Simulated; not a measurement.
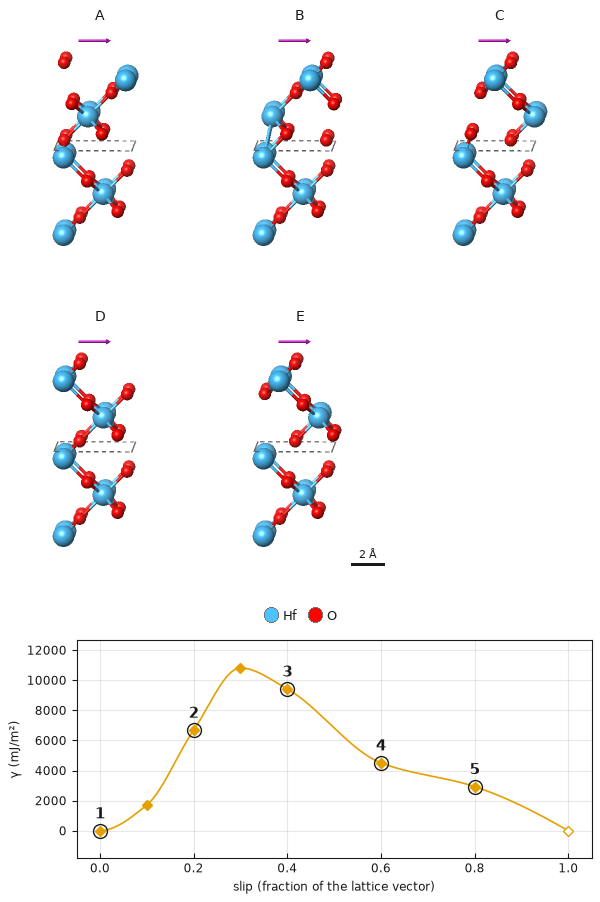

Energy scan for solid HfO2 (P4_2/mnm), in which the crystal above a cut along the (1 0 0) plane of the conventional cell (between a plane of Hf below and one of O above, 0.94 Å apart) is slid rigidly by fractions of an in-plane lattice vector 4.84 Å long (a generalised stacking fault). One cut stands in each cell, which starts 9.7 Å high; nothing is relaxed, and the dashed outline marks the cut, the arrow on top the direction of slip. The frames are shuffled; the numbered points of the plot belong to them. Hollow markers are points alike by symmetry, not computed again. The picture is a ball-and-stick view of the layers on both sides of the cut, seen from the side, nearly along the cut plane.

Theory: DFT r2SCAN, scalar-relativistic, plane waves, PAW. Set-up: plane-wave cutoff 500 eV; k-point mesh 5 × 7 × 3; occupations gaussian; smearing width 0.05 eV; no spin polarisation. Energies (free energies at the smearing named) are counted from the relaxed crystal.

**Match the frames to the points.**

Point 1 is frame D (the slip 0.00, 0 mJ/m²); 2 is frame E (the slip 0.20, 6686 mJ/m²); 3 is frame C (the slip 0.40, 9421 mJ/m²); 4 is frame B (the slip 0.60, 4514 mJ/m²); 5 is frame A (the slip 0.80, 2937 mJ/m²). The curve starts and ends at zero, since a full lattice vector restores the crystal. Its highest computed point is 10820 mJ/m² at slip 0.30. The points are too sparse to place its extrema closely. Relaxation across the fault would lower the values.

Cost: 7 of the runs behind this (r2SCAN single point; inputs of 12 atoms) took 32 s to 1.7 min of wall time each (median 65 s), on 2 threads of Arm Neoverse V1. Launch command: `dft run input.yaml --threads 2 --pin off --max-ram 5120MiB --backend cpu --events-out ev --progress --plain --runs-dir out`. The hosts were shared, so the times are rough. The program was a development build.
